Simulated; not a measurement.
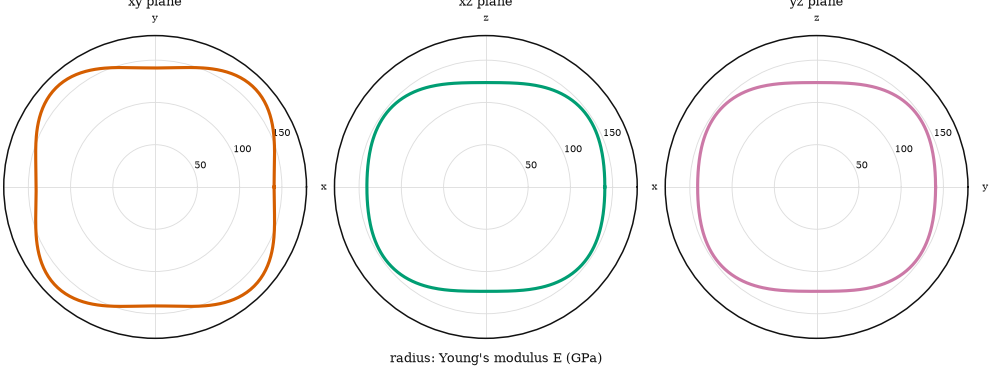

The figure shows the Young's modulus as a function of direction in the xy, xz and yz planes for GdSF, space group P4/nmm (No. 129).

Starting cell:
```yaml
crystal:
  lattice:
    - [3.83505, 0.00000, 0.00000]
    - [0.00000, 3.83505, 0.00000]
    - [0.00000, 0.00000, 6.86123]
  atoms:
    - { symbol: Gd, position: [0.50000, 0.00000, 0.22863] }
    - { symbol: Gd, position: [0.00000, 0.50000, 0.77137] }
    - { symbol: S, position: [0.50000, 0.00000, 0.64662] }
    - { symbol: S, position: [0.00000, 0.50000, 0.35338] }
    - { symbol: F, position: [0.00000, 0.00000, 0.00000] }
    - { symbol: F, position: [0.50000, 0.50000, 0.00000] }
```

Method: plane-wave density functional theory, PAW datasets, Gaussian smearing 0.05 eV: elastic constants from the stress of strained cells with relaxed atoms, Voigt order in the Cartesian frame of the cell vectors, engineering shear strains. Level: r2SCAN, collinear spin. The state reached is ferromagnetic.

- PAW set: soft_2
- wave cutoff: 500 eV
- k mesh: 6×6×4
- symmetry use: detected

This calculation gives: bulk modulus 111.4 GPa, shear modulus 58.2 GPa, least Young's modulus over all directions 123.5 GPa and largest 165.8 GPa.

Now the level changes from r2SCAN to PBE, Hubbard U_eff: Gd 6 eV, and the cell is that level's own (17.16 against 16.82 Å³/atom). The second calculation uses wave cutoff 420.0 eV. How do these quantities change?

The bulk modulus falls from 111.4 to 101.8 GPa (−8.6 %), the shear modulus falls from 58.2 to 51.1 GPa (−12 %), the least Young's modulus over all directions falls from 123.5 to 117.7 GPa (−4.7 %) and the largest falls from 165.8 to 151.9 GPa (−8.4 %).

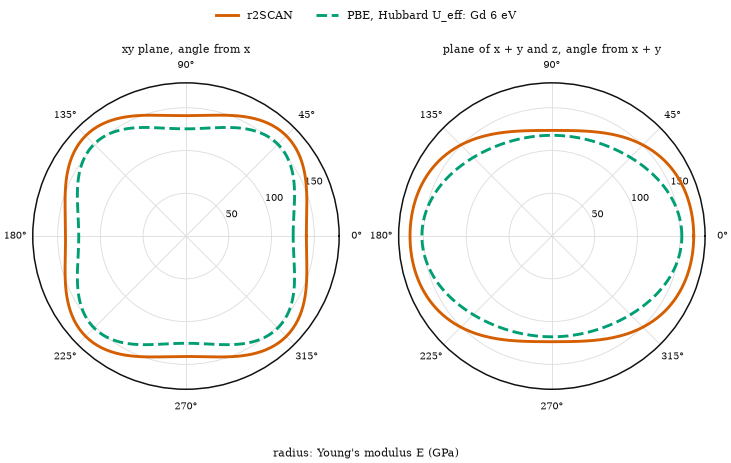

The two results together.

For PBE, Hubbard U_eff: Gd 6 eV, limits of the calculation: state of the open shells carried from another run.

Wall time of the runs with 6 atoms in the input: PBE+U elastic-constant run, 4.6 min on 4 threads of Arm Neoverse V1; r2SCAN elastic-constant run, 6.7 min on 4 threads of Intel Xeon Platinum 8488C (Sapphire Rapids). Launch command: `dft run input.yaml --threads 4 --pin off --max-ram 8192MiB --backend cpu --events-out ev --progress --plain --runs-dir out`. This isn't a like-for-like benchmark. The hosts were shared, so the times are rough. The program was a development build.
